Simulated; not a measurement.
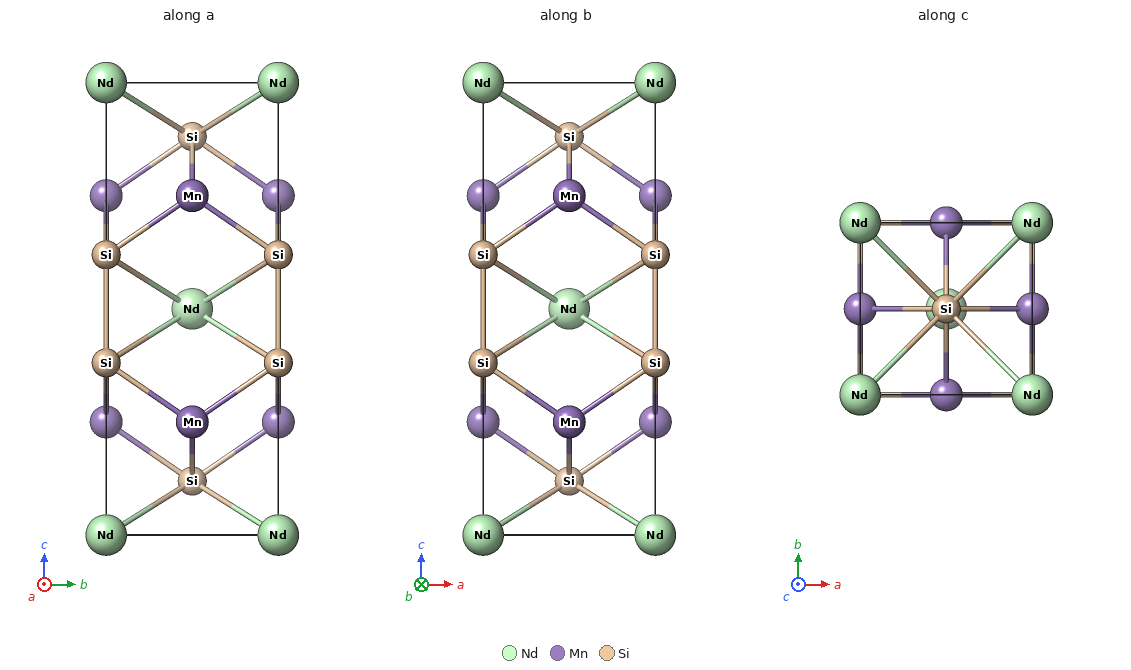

Ball-and-stick representation of a periodic structure, projected along the a axis, along the b axis and along the c axis. The edges of the conventional unit cell are marked.

The cell measures a = 3.993 Å, b = 3.993 Å, c = 10.497 Å, α = 90.00°, β = 90.00°, γ = 90.00°.

The composition is NdMn$_{2}$Si$_{2}$.

Question: Which Bravais lattice does it have?

Answer: Body-centred tetragonal.

Question: Space group?

Answer: I4/mmm (No. 139), with Nd on 2a, Mn on 4d and Si on 4e.

Question: Name the structure type.

Answer: ThCr₂Si₂ type.

About the cell: it is a structure as deposited in the Crystallography Open Database, scaled to 99.6 % of the listed volume, and it is unrelaxed. It was run through an electronic-structure code as a DFT input.

The run behind this (5 atoms in its input) took 10 min of wall time on one thread (processor not recorded). The program was a development build.
